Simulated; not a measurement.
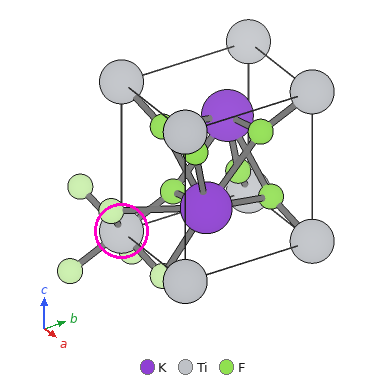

This ball-and-stick model is shown slightly off an axis. The edges of the conventional unit cell are marked. The neighbours of the ringed atom that lie outside the box are added in fainter colours.

Bond cut-offs: F–K up to 3.33 Å, F–Ti up to 2.33 Å (cut-off distances).

Q: What ratio of elements does the structure have?

A: K2TiF6. The cell holds 2 K, 1 Ti, 6 F, counting shared atoms by their share.

Q: Look at the ringed atom: what is it and what does it bond to?

A: It is the only titanium atom in the cell, bonded to six F in an octahedral arrangement.

Q: Which Bravais lattice does it have?

A: Primitive hexagonal lattice; the crystal system is trigonal.

Q: What is the Hermann-Mauguin symbol of the space group?

A: P-3m1 (No. 164), with K on 2d, Ti on 1a and F on 6i.

Q: How do the bonded atoms link up through the crystal?

A: With all bonds counted the structure is a three-dimensional framework. Leaving out the bonds to K, what remains is separate TiF6 groups.

The structure was taken from a structure based on an entry of the Crystallography Open Database. It was relaxed at fixed volume with DFT LDA, scalar-relativistic, plane waves, PAW.

Run time: a run of the LDA fixed-volume relaxation behind this (9 atoms in its input) took 14 s of wall time on 2 threads of Intel Xeon 6975P-C (Granite Rapids), with a peak memory of 0.54 GiB. The command was `dft run input.yaml --threads 2 --pin off --max-ram 5120MiB --backend cpu --events-out ev --progress --plain --runs-dir out`. The host was shared with other jobs. The program was a development build.
